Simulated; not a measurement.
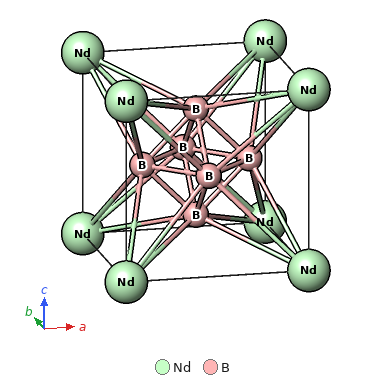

Drawn in the ball-and-stick manner and seen slightly off an axis. The edges of the conventional unit cell are marked.

The lattice constants are a = 4.125 Å, b = 4.125 Å, c = 4.125 Å, α = 90.00°, β = 90.00°, γ = 90.00°.

Formula?

NdB$_{6}$. The cell holds 1 Nd, 6 B, counting shared atoms by their share.

What is the Hermann-Mauguin symbol of the space group?

Pm-3m (No. 221), with Nd on 1a and B on 6f.

Which known structure type is this?

CaB₆ type.

Describe the connectivity.

The bonds build a three-dimensional framework.

The model is a structure as deposited in the Crystallography Open Database, scaled to 99.7 % of the listed volume; its atoms and cell weren't optimised. It was run through an electronic-structure code as a DFT input.

At this level of theory the cell isn't at rest (compressed, at 5 GPa), so its distances can differ from those at equilibrium, the more so the softer the solid.

The run behind this (7 atoms in its input) took 6.2 min on one thread (processor not recorded). The program was a development build.
